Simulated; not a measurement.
Run report: AlRu, geometry relaxation (part 2 of 2)

AlRu (Pm-3m, 12 atoms in the cell); DFT PBEsol, scalar-relativistic, plane waves, PAW, no spin polarisation; cutoff 420 eV, 8×8×6 k-mesh, Gaussian smearing of 0.1 eV. The structure derives from a Materials Project entry. It belongs to a series of runs on one base structure; here: 0 of 6 Ru sites taken by Mn, cell and atoms relaxed.

Geometry of the input (Å; fractional positions):
```
2.9763  -2.9763  -2.9763
2.9763  -2.9763  2.9763
-2.9763  -5.9526  0.0000
Al 0.1667  0.1667  0.3333
Al 0.0000  0.0000  0.0000
Al 0.8333  0.8333  0.6667
Al 0.6667  0.6667  0.3333
Al 0.5000  0.5000  -0.0000
Al 0.3333  0.3333  0.6667
Ru 0.1667  0.6667  0.3333
Ru -0.0000  0.5000  -0.0000
Ru 0.8333  0.3333  0.6667
Ru 0.6667  0.1667  0.3333
Ru 0.5000  0.0000  1.0000
Ru 0.3333  0.8333  0.6667
```

Output, continued
```
--- Forces (eV/Å), atoms counted from 1 ---
  atom   1  Al     0.00000000     0.00000000    -0.00000000
  atom   2  Al     0.00000000     0.00000000    -0.00000000
  atom   3  Al     0.00000000    -0.00000000     0.00000000
  atom   4  Al     0.00000000     0.00000000    -0.00000000
  atom   5  Al    -0.00000000     0.00000000    -0.00000000
  atom   6  Al     0.00000000    -0.00000000    -0.00000000
  atom   7  Ru     0.00000000    -0.00000000     0.00000000
  atom   8  Ru    -0.00000000    -0.00000000     0.00000000
  atom   9  Ru    -0.00000000     0.00000000     0.00000000
  atom  10  Ru    -0.00000000    -0.00000000     0.00000000
  atom  11  Ru    -0.00000000    -0.00000000     0.00000000
  atom  12  Ru    -0.00000000     0.00000000     0.00000000
  max |Σ_I F_I| component: 5.31e-28 eV/Å
--- Stress (GPa, compression-positive) ---
       -0.048537       0.009045       0.000000
        0.009045      -0.024938      -0.000000
       -0.000000       0.000000       0.101148
  P = ⅓ Tr σ = 0.0092 GPa (0.092 kbar)
--- Band table (eV; the first three rows and the last of 114) ---
  k-point 0: bands = ["-55.4350", "-55.4100", "-55.4100", "-55.4013", "-55.4013", "-55.4012", "-25.6053", "-25.6053", "-25.6044", "-25.5971", "-25.5550", "-25.5550", "-25.5487", "-25.5487", "-25.5391", "-25.5391", "-25.4231", "-25.4231", "-25.4056", "-25.4054", "-25.4032", "-25.3772", "-25.3772", "-25.3662", "6.5331", "9.8455", "9.8455", "10.1760", "10.5836", "10.5836", "12.3604", "12.3604", "12.5718", "12.5718", "12.6161", "12.6193", "13.1453", "13.2047", "13.2047", "14.0849", "14.0849", "14.3639", "14.3639", "14.6090", "14.6090", "14.9193", "14.9306", "15.0867", "15.0990", "15.2692", "15.2692", "15.4359", "15.4359", "15.6731", "15.6731", "16.4803", "16.4926", "16.4944", "16.7406", "16.7406", "17.8673", "18.5891", "18.5891", "18.8899", "18.8899", "21.6869", "21.8784", "21.8784", "22.4051"]
  k-point 1: bands = ["-55.4339", "-55.4154", "-55.4056", "-55.4013", "-55.4013", "-55.4012", "-25.6055", "-25.6049", "-25.6045", "-25.5901", "-25.5787", "-25.5742", "-25.5700", "-25.5247", "-25.5173", "-25.5014", "-25.4608", "-25.4121", "-25.4091", "-25.4043", "-25.3924", "-25.3834", "-25.3731", "-25.3721", "6.6529", "9.1179", "10.1975", "10.2298", "10.3793", "10.7489", "12.3714", "12.4892", "12.6286", "12.6584", "12.6649", "12.8814", "12.8888", "13.1045", "13.6850", "13.7243", "14.1837", "14.3418", "14.4032", "14.4773", "14.5349", "14.7131", "14.7479", "15.1776", "15.2647", "15.2997", "15.4174", "15.6237", "15.6521", "15.6726", "15.8599", "16.2718", "16.3213", "16.4013", "16.4476", "17.0007", "17.9540", "18.2462", "18.3679", "18.7718", "19.5088", "21.7912", "21.7947", "21.9266", "22.1801"]
  k-point 2: bands = ["-55.4310", "-55.4211", "-55.4028", "-55.4013", "-55.4013", "-55.4012", "-25.6055", "-25.6048", "-25.6046", "-25.5939", "-25.5909", "-25.5902", "-25.5698", "-25.5010", "-25.4911", "-25.4837", "-25.4612", "-25.4306", "-25.4261", "-25.4011", "-25.3931", "-25.3900", "-25.3724", "-25.3687", "7.0055", "8.3003", "10.2036", "10.2293", "10.3797", "10.7490", "12.3715", "12.7698", "12.8004", "12.8814", "12.8876", "12.8897", "12.9116", "13.1028", "13.3220", "13.7246", "14.1846", "14.3415", "14.4028", "14.7138", "14.7249", "14.7874", "14.8611", "15.1305", "15.1552", "15.2993", "15.6247", "15.6277", "15.6732", "15.8594", "15.8734", "15.8902", "16.1709", "16.2712", "16.3170", "17.0005", "17.9518", "17.9943", "18.2475", "18.7719", "20.1949", "21.6172", "21.7453", "21.7905", "21.8039"]
  k-point 113: bands = ["-55.4182", "-55.4182", "-55.4181", "-55.4094", "-55.4094", "-55.3850", "-25.6261", "-25.6188", "-25.6188", "-25.5804", "-25.5744", "-25.5720", "-25.5647", "-25.5647", "-25.4449", "-25.4449", "-25.4358", "-25.4358", "-25.4313", "-25.4313", "-25.3868", "-25.3867", "-25.3867", "-25.3853", "8.9399", "8.9399", "10.3602", "10.6897", "10.6897", "10.7820", "11.4676", "11.4676", "11.5735", "11.5758", "11.5843", "12.4520", "12.4520", "13.4297", "13.4430", "13.4430", "13.6381", "13.6381", "14.0580", "14.0580", "14.6572", "14.6827", "14.7115", "14.7115", "15.1343", "15.1343", "15.7187", "15.7187", "15.8370", "15.8370", "16.1875", "16.1875", "16.7542", "17.9501", "17.9650", "18.6193", "18.6768", "18.6768", "18.9891", "19.0952", "19.0952", "20.4256", "20.4308", "20.4372", "23.0626"]
--- Relaxed structure (2 steps of the walk, 2 accepted, 1 SCFs on fresh bases) ---
  F+E_penalty+E_count = -38053.85466121 eV   max|allowed force component| = 2.876e-28 eV/Å   (the final SCF, on the basis selected at the relaxed cell)
  cell:  # Å, volume = 158.1625 Å³
    - [2.97873240481004, -2.97777780119847, -2.9710733160048433]
    - [2.97873240481004, -2.97777780119847, 2.9710733160048433]
    - [-2.9799162989239942, -5.956739496410845, -1.3690117878145022e-34]
  atoms:
    - { symbol: Al, position: [0.16666666666666663, 0.16666666666666663, 0.33333333333333337] }
    - { symbol: Al, position: [-5.99153246170133e-37, -5.99153246170133e-37, -4.287690417781215e-36] }
    - { symbol: Al, position: [0.8333333333333333, 0.8333333333333333, 0.6666666666666667] }
    - { symbol: Al, position: [0.6666666666666666, 0.6666666666666666, 0.3333333333333335] }
    - { symbol: Al, position: [0.5, 0.5, 0.0] }
    - { symbol: Al, position: [0.3333333333333333, 0.3333333333333333, 0.6666666666666669] }
    - { symbol: Ru, position: [0.16666666666666657, 0.6666666666666667, 0.33333333333333337] }
    - { symbol: Ru, position: [0.0, 0.5, 0.0] }
    - { symbol: Ru, position: [0.8333333333333333, 0.33333333333333326, 0.6666666666666667] }
    - { symbol: Ru, position: [0.6666666666666667, 0.16666666666666657, 0.33333333333333337] }
    - { symbol: Ru, position: [0.5000000000000001, 1.1102230246251565e-16, 1.0000000000000004] }
    - { symbol: Ru, position: [0.33333333333333326, 0.8333333333333333, 0.6666666666666667] }
```

Trajectory as extended XYZ (Å, eV, eV/Å), 3 frames, from step=1 to step=3
```
12
Lattice="2.9763 -2.9763 -2.9763 2.9763 -2.9763 2.9763 -2.9763 -5.9526 0.0000" Properties=species:S:1:pos:R:3:forces:R:3 step=1 energy=-38053.85452 pressure_GPa=-0.03
Al    0.0000   -2.9763    0.0000    0.0000   0.0000   0.0000
Al    0.0000    0.0000    0.0000    0.0000   0.0000   0.0000
Al    2.9763   -8.9289    0.0000    0.0000   0.0000   0.0000
Al    2.9763   -5.9526    0.0000    0.0000   0.0000   0.0000
Al    2.9763   -2.9763    0.0000    0.0000   0.0000   0.0000
Al    0.0000   -5.9526    0.0000    0.0000   0.0000   0.0000
Ru    1.4882   -4.4645    1.4882    0.0000   0.0000   0.0000
Ru    1.4882   -1.4882    1.4882    0.0000   0.0000   0.0000
Ru    1.4882   -7.4408   -1.4882    0.0000   0.0000   0.0000
Ru    1.4882   -4.4645   -1.4882    0.0000   0.0000   0.0000
Ru   -1.4882   -7.4408   -1.4882    0.0000   0.0000   0.0000
Ru    1.4882   -7.4408    1.4882    0.0000   0.0000   0.0000
12
Lattice="2.9787 -2.9778 -2.9711 2.9787 -2.9778 2.9711 -2.9799 -5.9567 0.0000" Properties=species:S:1:pos:R:3:forces:R:3 step=2 energy=-38053.85468 pressure_GPa=0.01
Al   -0.0004   -2.9782    0.0000    0.0000   0.0000   0.0000
Al    0.0000    0.0000    0.0000    0.0000   0.0000   0.0000
Al    2.9779   -8.9341    0.0000    0.0000   0.0000   0.0000
Al    2.9783   -5.9559    0.0000    0.0000   0.0000   0.0000
Al    2.9787   -2.9778    0.0000    0.0000   0.0000   0.0000
Al   -0.0008   -5.9563    0.0000    0.0000   0.0000   0.0000
Ru    1.4890   -4.4671    1.4855    0.0000   0.0000   0.0000
Ru    1.4894   -1.4889    1.4855    0.0000   0.0000   0.0000
Ru    1.4886   -7.4452   -1.4855    0.0000   0.0000   0.0000
Ru    1.4890   -4.4671   -1.4855    0.0000   0.0000   0.0000
Ru   -1.4906   -7.4456   -1.4855    0.0000   0.0000   0.0000
Ru    1.4886   -7.4452    1.4855    0.0000   0.0000   0.0000
12
Lattice="2.9787 -2.9778 -2.9711 2.9787 -2.9778 2.9711 -2.9799 -5.9567 0.0000" Properties=species:S:1:pos:R:3:forces:R:3 step=3 energy=-38053.85466 pressure_GPa=0.01
Al   -0.0004   -2.9782    0.0000    0.0000   0.0000   0.0000
Al    0.0000    0.0000    0.0000    0.0000   0.0000   0.0000
Al    2.9779   -8.9341    0.0000    0.0000   0.0000   0.0000
Al    2.9783   -5.9559    0.0000    0.0000   0.0000   0.0000
Al    2.9787   -2.9778    0.0000    0.0000   0.0000   0.0000
Al   -0.0008   -5.9563    0.0000    0.0000   0.0000   0.0000
Ru    1.4890   -4.4671    1.4855    0.0000   0.0000   0.0000
Ru    1.4894   -1.4889    1.4855    0.0000   0.0000   0.0000
Ru    1.4886   -7.4452   -1.4855    0.0000   0.0000   0.0000
Ru    1.4890   -4.4671   -1.4855    0.0000   0.0000   0.0000
Ru   -1.4906   -7.4456   -1.4855    0.0000   0.0000   0.0000
Ru    1.4886   -7.4452    1.4855    0.0000   0.0000   0.0000
```

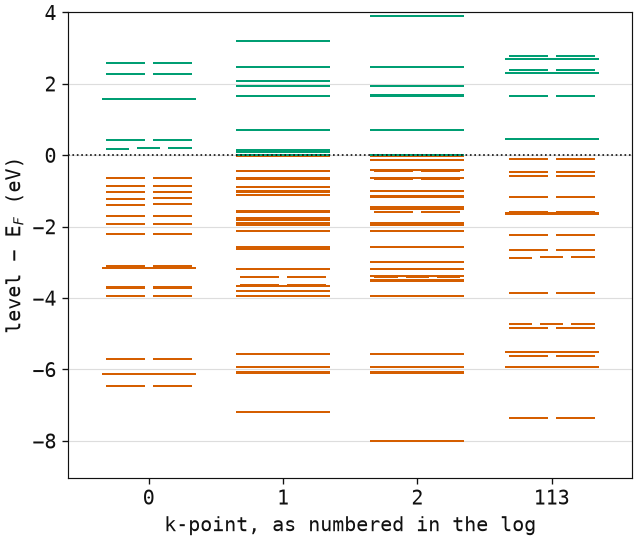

**Figure 1.** Kohn–Sham levels near the Fermi level (dotted) at the few k-points that the log prints; levels within 0.02 eV of each other stand side by side. The system is metallic on the full mesh.

The PBEsol cell relaxation behind this (12 atoms in its input) took 52 s on 2 threads of Intel Xeon 6975P-C (Granite Rapids), with a peak memory of 1.1 GiB. Launch command: `dft run input.yaml --threads 2 --pin off --max-ram 5120MiB --backend cpu --events-out ev --progress --plain --runs-dir out`. The host was shared with other jobs. The program was a development build.
